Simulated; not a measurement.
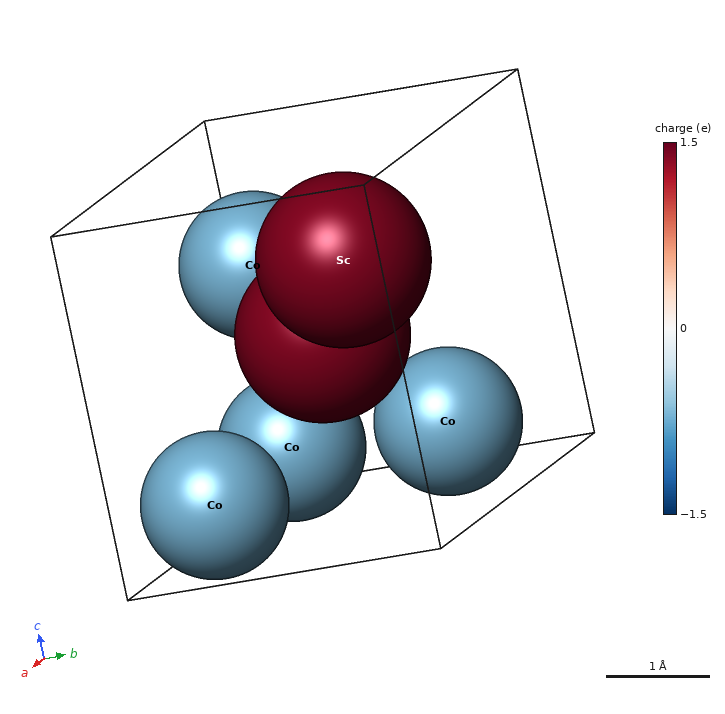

Crystal structure, spheres-only style, seen slightly off an axis. The parallelepiped is the simulation cell. The atoms of this ScCo2 cell are coloured by their Bader charge.

Setup: DFT PBEsol, scalar-relativistic, plane waves, PAW; a kinetic-energy cutoff of 420 eV, 10×10×10 k-mesh, Gaussian smearing of 0.1 eV, collinear spins. The state is ferromagnetic.

> Which way does the charge move?

Most positive: Sc; most negative: Co. Charges: about Sc +1.4 e; Co -0.7 e.

The cell started as a structure as deposited in the Crystallography Open Database. Earlier steps of the study may have refined or changed the cell and positions. It went into a calculation with the program.

At this level of theory the cell isn't at rest (stretched, at -7 GPa), so its distances can differ from those at equilibrium, the more so the softer the solid, and its magnetic state may change on relaxation.

Run time: the PBEsol single point behind this (6 atoms in its input) took 2.7 min of wall time on one thread of Arm Neoverse V1, with a peak memory of 0.75 GiB. The host was shared, and the program was a development build.
